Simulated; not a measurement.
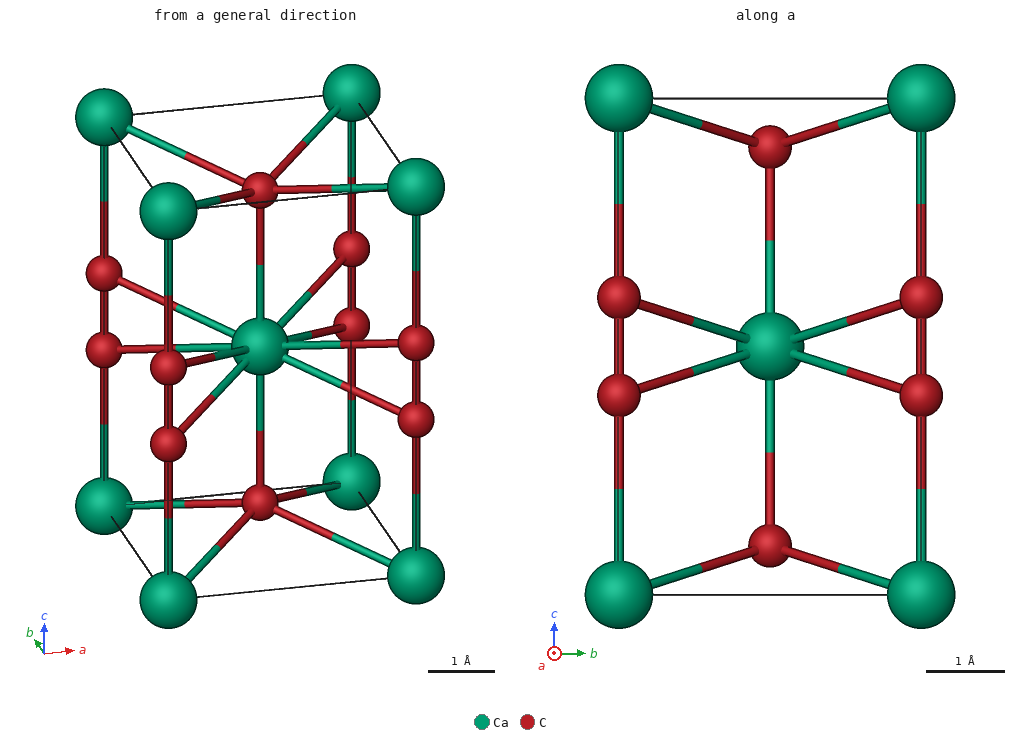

View from a general direction and along the a axis, drawn as a ball-and-stick model. The conventional unit cell is drawn as a box.

Cell: a = 3.89 Å, b = 3.89 Å, c = 6.39 Å, α = 90.00°, β = 90.00°, γ = 90.00°.

Question: Which compound is drawn?

Answer: CaC$_{2}$. The cell holds 2 Ca, 4 C, counting shared atoms by their share.

Question: State the lattice type.

Answer: Body-centred tetragonal.

Question: State the space group and its number.

Answer: I4/mmm (No. 139), with Ca on 2a and C on 4e.

Question: What does the coordination shell of Ca look like?

Answer: Ten C at about 2.6 to 2.8 Å.

Question: Describe the connectivity.

Answer: The bonds build a three-dimensional framework.

The structure comes from a structure listed in the Materials Project. What is shown is the relaxed result from the program, DFT PBE, scalar-relativistic, plane waves, PAW.

Time and hardware: a run of the PBE cell relaxation behind this (3 atoms in its input) took 21 s on one thread (processor not recorded). The program was a development build.
